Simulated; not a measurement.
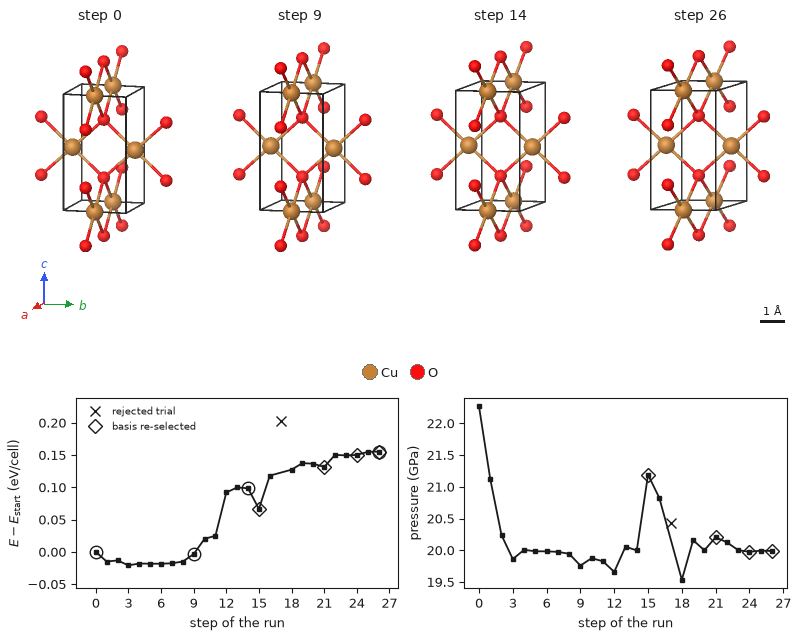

Frames of a relaxation of a crystal of CuO (set up in Cccm), marked on the history of the run. A ball-and-stick model of the cell of the calculation, seen slightly off an axis.

Case: relaxed at 20 GPa.

Theory: DFT PBEsol, scalar-relativistic, plane waves, PAW.

Input
```yaml
crystal:
  lattice:
    - [1.9539112643, -1.9572934182, 0.0]
    - [1.9539112643, 1.9572934182, 0.0]
    - [0.0, 0.0, 5.0044554526]
  atoms:
    - { symbol: Cu, position: [0.0, 0.5, 0.0] }
    - { symbol: Cu, position: [0.5, 0.0, 0.5] }
    - { symbol: O, position: [0.5, 0.5, 0.25] }
    - { symbol: O, position: [0.5, 0.5, 0.75] }
basis:
  ecutwfc: 420
kpoints:
  mp_grid: { grid: [14, 14, 8] }
hamiltonian:
  xc: pbesol
scf:
  occupations: { method: gaussian, width: 0.1 }
output:
  forces: true
  stress: true
  eigenvalues: true
relax:
  adjacent_minimum: "off"
  f_tol: 0.008
  max_steps: 50
  cell: { stress_tol: 0.08, p_target: 20.0 }
```

Command:
```bash
dft run input.yaml --threads 1 --pin off --max-ram 2560MiB --backend cpu --events-out ev --progress --plain --runs-dir out
```

Describe the path.

Answer. Over 21 accepted moves (26 points after the start) the energy rises by 0.155 eV per cell of the calculation. With the target pressure of 20 GPa, the enthalpy E + pV changes by −0.106 eV per cell of the calculation. All forces vanish by symmetry, so only the cell relaxes. The pressure goes from 22.27 to 19.99 GPa. The line search rejected the trial step at point 17 of the run, counted from 0. The SCF was repeated 4 times at an unchanged geometry on a basis and grid sized afresh for the cell, which shifted the energy by 31.9 meV per cell of the calculation at most. No atom moves by more than 0.005 Å relative to the cell. Cell: a = b 2.766 → 2.776 Å (+0.4 %), c 5.004 → 5.142 Å (+2.7 %), γ 90.1° → 114.0°. Volume −5.5 %. Some distances before and after: Cu1–O3 1.865 → 1.892 Å. Bond angles that change, for instance: Cu1–O3–Cu2 116.8° → 132.9°, Cu1–O3–Cu2 116.7° → 104.0°. The space group (tolerance 0.01 Å) goes from P4_2/mmc (No. 131) to Cccm (No. 66). Energy changes below include the shifts from bases selected anew. From step 0 to 9: volume −0.3 %, energy −3.2 meV per cell of the calculation. From step 9 to 14: volume −2.4 %, energy +0.102 eV per cell of the calculation. From step 14 to 26: volume −2.8 %, energy +56.8 meV per cell of the calculation.

```
step  E − E(0), meV/atom  pressure, GPa  volume, Å³/atom                      note
   0                0.00          22.27            9.569                          
   1               -3.70          21.12            9.586                          
   2               -3.27          20.24            9.575                          
   3               -5.18          19.86            9.591                          
   4               -4.47          20.01            9.585                          
   5               -4.55          19.99            9.585                          
   6               -4.54          19.98            9.585                          
   7               -4.38          19.98            9.583                          
   8               -3.71          19.95            9.575                          
   9               -0.80          19.76            9.542                          
  10                5.10          19.88            9.484                          
  11                6.26          19.83            9.472                          
  12               23.04          19.66            9.322                          
  13               25.00          20.06            9.305                          
  14               24.65          20.00            9.308                          
  15               16.67          21.19            9.308  same geometry, new basis
  16               29.56          20.83            9.147                          
  17               50.77          20.43            8.974                  rejected
  18               31.87          19.54            9.118                          
  19               34.41          20.16            9.096                          
  20               34.18          20.00            9.098                          
  21               32.92          20.21            9.098  same geometry, new basis
  22               37.59          20.13            9.055                          
  23               37.40          20.00            9.056                          
  24               37.57          19.98            9.056  same geometry, new basis
  25               38.78          20.00            9.046                          
  26               38.85          19.99            9.046  same geometry, new basis
```

The run behind this (4 atoms in its input) took 6.8 min (wall time) on one thread of Intel Xeon Platinum 8488C (Sapphire Rapids), with a peak memory of 0.56 GiB. The host was shared, so the time is rough. The program was a development build.
